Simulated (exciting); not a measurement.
# A series of single points on ZrC

System: ZrC (Fm-3m, 2 atoms in the cell).
Method: Kohn-Sham DFT of a periodic cell, PBEsol, all-electron LAPW+lo, shipped species files, no spin polarisation (exciting sodium).

The 7 runs differ only in the geometry, by an even scaling of the cell at fixed fractional positions. The structure derives from an entry of the Crystallography Open Database.

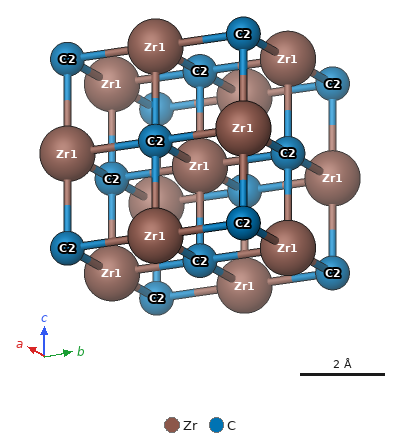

Figure 1. The structure of run 4 (ball-and-stick view of the cell 4 times as large as that of the calculation, set on its symmetry axes, seen at an oblique angle; atoms are numbered from 1 in the order of the input).

**Input of run 4**
```
<input>
  <title>ZrC</title>
  <structure speciespath="./" tshift="false">
    <crystal scale="1">
      <basevect>0.000000000000 4.469202284740 4.469202284740</basevect>
      <basevect>4.469202284740 0.000000000000 4.469202284740</basevect>
      <basevect>4.469202284740 4.469202284740 0.000000000000</basevect>
    </crystal>
    <species speciesfile="Zr.xml" rmt="2.3">
      <atom coord="0.500000000000 0.500000000000 0.500000000000"/>
    </species>
    <species speciesfile="C.xml" rmt="1.45">
      <atom coord="0.000000000000 0.000000000000 0.000000000000"/>
    </species>
  </structure>
  <groundstate do="fromscratch" ngridk="10 10 10" rgkmax="7.5" gmaxvr="14" lmaxapw="10" lmaxmat="10" lmaxvr="8" xctype="GGA_PBE_SOL" stype="Fermi Dirac" swidth="0.00183747" nempty="14" ValenceRelativity="iora*" epsengy="1e-05" epspot="1e-05" maxscl="60" tforce="true" outputlevel="normal"/>
  <properties>
    <chargedensityplot>
      <plot3d>
        <box grid="17 17 17">
          <origin coord="0 0 0"/>
          <point coord="1 0 0"/>
          <point coord="0 1 0"/>
          <point coord="0 0 1"/>
        </box>
      </plot3d>
    </chargedensityplot>
    <elfplot>
      <plot3d>
        <box grid="17 17 17">
          <origin coord="0 0 0"/>
          <point coord="1 0 0"/>
          <point coord="0 1 0"/>
          <point coord="0 0 1"/>
        </box>
      </plot3d>
    </elfplot>
    <exccplot>
      <plot3d>
        <box grid="17 17 17">
          <origin coord="0 0 0"/>
          <point coord="1 0 0"/>
          <point coord="0 1 0"/>
          <point coord="0 0 1"/>
        </box>
      </plot3d>
    </exccplot>
  </properties>
</input>
```

Command:
```bash
OMP_NUM_THREADS=1 exciting_smp
```

Run 2 has the same physical settings and fractional positions; its lattice vectors (Å) are:
```
   0.000000    2.333037    2.333037
   2.333037    0.000000    2.333037
   2.333037    2.333037    0.000000
```

**Results, with one run withheld**

```tsv
run	volume per atom (Å³)	free energy per atom, from the lowest run given (meV)
1	12.434	2.32
2	12.699	?
3	12.963	0.00
4	13.228	10.38
5	13.493	27.36
6	13.757	50.43
7	14.022	78.72
```

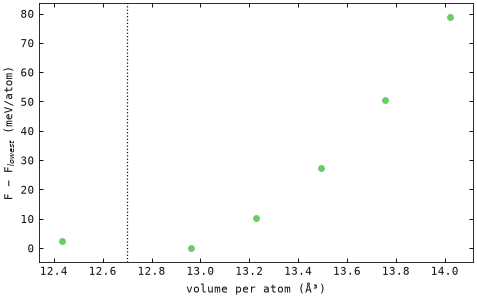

Figure 2. Free energy per atom of the runs given; the dotted line marks run 2.

Fit the runs given and predict run 2.

A cubic polynomial in V^(−2/3) (the Birch–Murnaghan form), fitted to the 6 runs given, misses them by at most 0.07 meV per atom. With x = V^(−2/3) − 0.17815 Å⁻², it reads F = 14.322 − 6592.1 x + 6.237e+05 x² + 4.1665e+05 x³ (meV per atom). At run 2 it gives −2.97 meV per atom, and the run itself gives −2.94. The fit has its minimum at 12.731 Å³ per atom, where V d²F/dV² gives 237 GPa: the bulk modulus at this level, since symmetry fixes the shape and the positions.

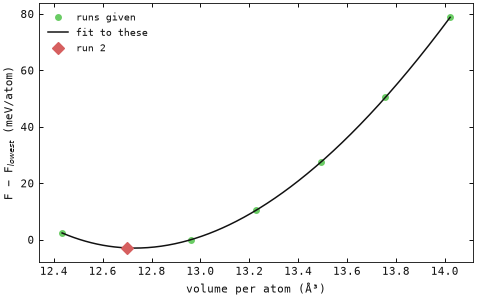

Figure 3. The fit and the withheld run.

**Some lines of the output (run 2)**
```
[...]
 DOS at Fermi energy (states/Ha/cell)       :         7.79392976
 Absolute change in total energy   (target) :  0.435232E-04  ( 0.100000E-04)
 Total energy                               :     -3635.20319665
 Fermi energy                               :         0.42823818
 DOS at Fermi energy (states/Ha/cell)       :         7.79391777
 Absolute change in total energy   (target) :  0.129580E-04  ( 0.100000E-04)
 Total energy                               :     -3635.20319654
 DOS at Fermi energy (states/Ha/cell)       :         7.79391800
 Absolute change in total energy   (target) :  0.110239E-06  ( 0.100000E-04)
 Total energy                               :     -3635.20319697
 DOS at Fermi energy (states/Ha/cell)       :         7.79391823
 Absolute change in total energy   (target) :  0.434889E-06  ( 0.100000E-04)
 Total energy                               :     -3635.20319710
 DOS at Fermi energy (states/Ha/cell)       :         7.79391803
```

Wall time of the runs with 2 atoms in the input: PBEsol equation of state (6 runs), 4 to 6.2 min each; PBEsol single point, 4.8 min. They ran on one thread of Arm Neoverse V1. Each time covers all that its run computed. The hosts were shared, so the times are rough.
